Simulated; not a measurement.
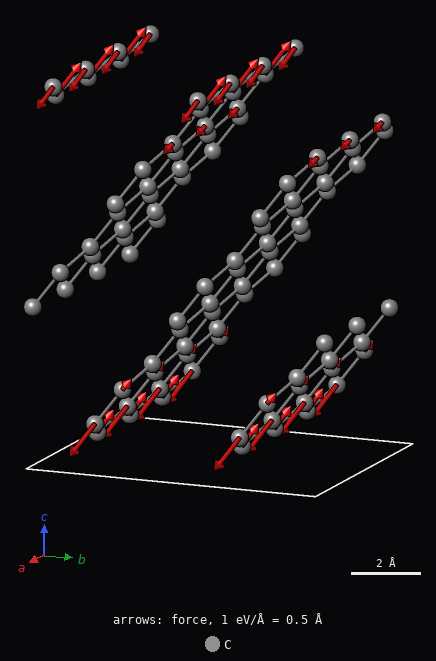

Starting geometry of a slab of composition C (cut from the C2/m phase) with the computed forces as red arrows. The picture is a ball-and-stick view of the 3 × 2 repeat of the cell, outlined in the plane, without the vacuum, seen slightly off an axis.

Case: (1 0 -1) slab, atoms relaxed. The slab is the (1 0 -1) face of C.

All numbers below come from DFT PBEsol, scalar-relativistic, plane waves, PAW. (plane-wave cutoff 420 eV; k-point mesh 11 × 6 × 1; occupations gaussian; smearing width 0.05 eV; no spin polarisation; dipole correction; atoms relaxed in a fixed cell; force threshold 0.02 eV/Å; at most 60 steps)

### Is this structure relaxed? If not, where do the atoms go?

It isn't relaxed: the largest force vector, on C atoms, is 2.77 eV/Å. The final displacements have little in common with the starting forces (cosine between the two patterns 0.13). The energy falls by 0.236 eV per cell of the calculation in 7 geometry steps. Largest force component: 2.2 eV/Å at the start, 0.015 eV/Å at the end. The largest moves relative to the layer's centre, 0.37 Å, are those of C atoms. The lattice vectors keep their values. Some distances before and after: C–C 1.420 → 1.470 Å, C–C 1.420 → 1.375 Å, C–C 1.420 → 1.412 Å. Bond angles that change, for instance: C–C–C 120.0° → 126.8°, C–C–C 120.0° → 116.6°.

Cost: the PBEsol relaxation behind this (14 atoms in its input) took 6.8 min of wall time on one thread of Arm Neoverse V1, with a peak memory of 0.53 GiB. Launch command: `dft run input.yaml --threads 1 --pin off --max-ram 2560MiB --backend cpu --events-out ev --progress --plain --runs-dir out`. The host was shared, and the program was a development build.
